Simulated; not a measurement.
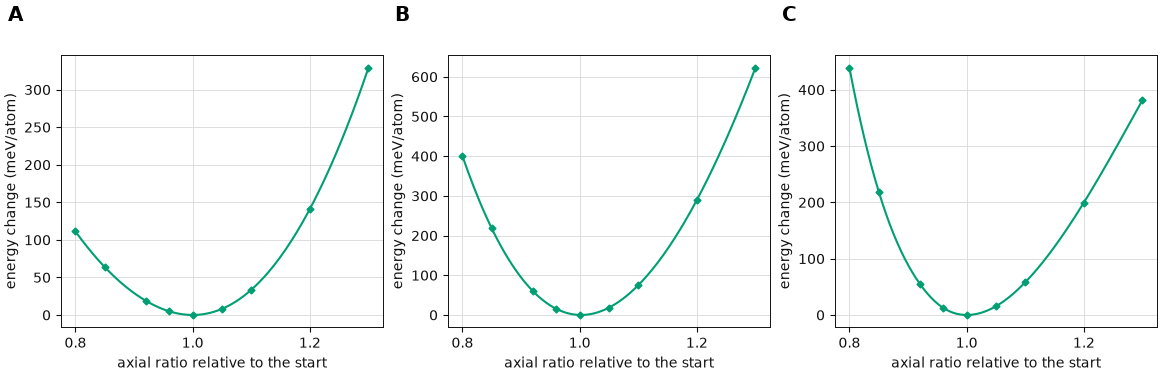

Each panel shows the energy change against relative axial ratio for one of these solids: AlGaN₂, P-4m2 (No. 115), 10.9 Å³/atom, path tetragonal; C, R-3m (No. 166), 8.7 Å³/atom, path axial; Ge, Cmmm (No. 65), 18.7 Å³/atom, path axial.

Calculation: deformation of a crystal at fixed volume, lengths along the axis scaled against those across it, fractional coordinates fixed, by plane-wave density functional theory with PAW datasets, free energies less that of the undisturbed cell, pressure positive in compression; scalar-relativistic. Level: r2SCAN, no spin polarisation.

Match the panels to the solids.

Answer. A is AlGaN₂ (energy change from 0 meV/atom to 329 meV/atom); B is C (energy change from 0 meV/atom to 623 meV/atom); C is Ge (energy change from 0 meV/atom to 439 meV/atom).

For AlGaN₂, limits of the calculation: reference crystal is not relaxed; the atomic fractions, and in a volume scan the shape, are frozen while scaling, which makes layered, chain and framework solids too stiff.

For C, limits of the calculation: reference crystal is not relaxed; the atomic fractions, and in a volume scan the shape, are frozen while scaling, which makes layered, chain and framework solids too stiff.

For Ge, limits of the calculation: the atomic fractions, and in a volume scan the shape, are frozen while scaling, which makes layered, chain and framework solids too stiff.

Run times: 27 of the runs behind this (r2SCAN single point) took 4.5 to 73 s of wall time each (median 5.2 s), on one thread of various Arm Neoverse and Intel Xeon processors. Launch command: `dft run input.yaml --threads 1 --pin off --max-ram 2560MiB --backend cpu --events-out ev --progress --plain --runs-dir out`. The hosts were shared, and the program was a development build.
